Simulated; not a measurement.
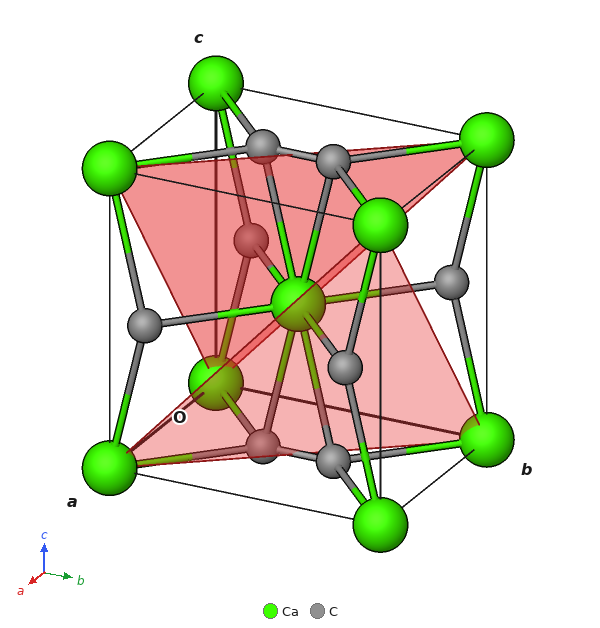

Every member of one family of equally spaced planes, hx + ky + lz = a whole number, that cuts the unit cell is shaded (one member passes through the origin O). Crystal: CaC2, coordinates from a relaxation with DFT, LDA, plane waves, PAW. The drawing is computed from the coordinates (standard cell, symmetry found to 0.002 Å).

a = 3.680 Å, b = 4.796 Å, c = 5.179 Å, α = 90.00°, β = 90.00°, γ = 90.00°.

### What are the Miller indices?

(1 1 −1); the opposite sign names the same planes. The member next to the origin meets the axes a at 1, b at 1, c at −1.

### What is the spacing?

d = 2.544 Å.

### Which atoms of the cell lie in these planes (within 0.03 Å)?

1 of the 2 Ca.

Time and hardware: the LDA relaxation behind this (3 atoms in its input) took 14 s (wall time) on 2 threads of Arm Neoverse V2, with a peak memory of 0.35 GiB. The host was shared, so the time is rough. The program was a development build.
